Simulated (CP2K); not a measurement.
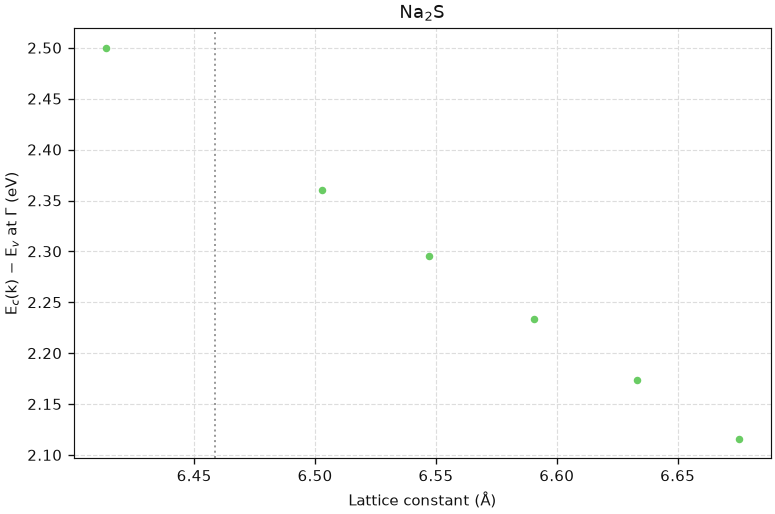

Lowest conduction level at Γ, counted from the valence-band top at Γ. One run is left out (dotted line).

System: antifluorite-type Na₂S, space group Fm-3m (No. 225), 3 atoms in the primitive cell. The cell is scaled uniformly. Computed with CP2K 2026.2: PBEsol, POTENTIAL_UZH S GTH-PBE-q6, Na GTH-PBE-q9; TZVP-MOLOPT-PBE-GTH basis, no spin polarisation, no spin-orbit coupling, 7×7×7 k mesh, Fermi-Dirac smearing of 0.01 eV.

| cell | Γ (eV) |
| --- | --- |
| a = 6.413 Å | 2.50 |
| a = 6.503 Å | 2.36 |
| a = 6.547 Å | 2.30 |
| a = 6.590 Å | 2.23 |
| a = 6.633 Å | 2.17 |
| a = 6.675 Å | 2.12 |

Fill in the row for a = 6.459 Å.

Answer. A fit through the other points against the logarithm of the volume gives 2.43 eV at Γ (a straight line). The run itself gives 2.43 eV, within 0.01 eV of the estimate.

What is the deformation potential dE/d ln V?

Answer. A straight line against ln V has a slope of −3.2 eV at Γ.

The potentials were made for another functional. The basis of atomic orbitals isn't converged, which shifts gaps and empty levels. LDA, GGA and most meta-GGA functionals understate gaps.

Run times: 7 timed runs behind this (PBEsol single point; inputs of 3 atoms) took 27 to 34 s of wall time each (median 27 s), on one thread of Arm Neoverse V2. Launch command: `OMP_NUM_THREADS=1 cp2k.psmp -i na2s_eos.inp -o na2s_eos.out`. The hosts were shared, so the times are rough.
